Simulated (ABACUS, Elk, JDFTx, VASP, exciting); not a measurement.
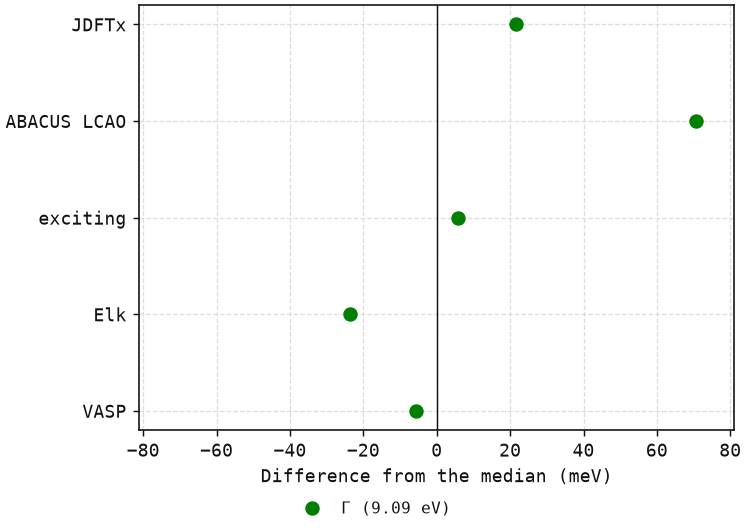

Lowest conduction level at Γ, counted from the valence-band top at Γ, for rocksalt LiF, space group Fm-3m (No. 225), 2 atoms in the primitive cell; cubic a = 4.028 Å. Five programs ran PBE (no spin polarisation, no spin-orbit coupling) on the same cell and 11×11×11 k mesh. The plot shows each result less the median of the plane-wave and all-electron runs, which the legend gives.

Question: What spread should one expect between these programs?

Answer: The plane-wave and all-electron programs (JDFTx, exciting, Elk and VASP) agree within 46 meV at this point. ABACUS LCAO departs by +71 meV (at Γ).

```
    program          kind  valence electrons  Γ (eV)
       VASP   plane waves                 10   9.087
        Elk  all-electron                  –   9.069
   exciting  all-electron                  –   9.099
ABACUS LCAO   local basis                 10   9.163
      JDFTx   plane waves                 10   9.114
```

Settings. VASP PAW PBE potentials, release 64 (F, Li_sv), 520 eV cutoff, Fermi-Dirac smearing of 0.05 eV (VASP 6.6.1). all-electron APW+lo, Fermi-Dirac smearing of 0.05 eV (Elk 11.2.3 (patched build)). all-electron LAPW+lo, shipped species files, valence relativity zora, Fermi-Dirac smearing of 0.05 eV (exciting). PseudoDojo NC SR 0.4.1 PBE standard, DZP LCAO (the cutoffs set its grid) basis, Fermi-Dirac smearing of 0.05 eV (ABACUS). PseudoDojo-SR-PBE-0.5-standard with smoothed tails, 1143 eV cutoff, Fermi-Dirac smearing of 0.05 eV (JDFTx).

LDA, GGA and most meta-GGA functionals understate gaps. ABACUS LCAO: the atomic orbitals were generated for these runs and aren't a published set. ABACUS LCAO: the basis of atomic orbitals isn't converged, which shifts gaps and empty levels.

Wall times with 2 atoms in the input: PBE single point in Elk, 16 s on 4 threads. The times give a sense of scale. The hosts were shared, so the times are rough.
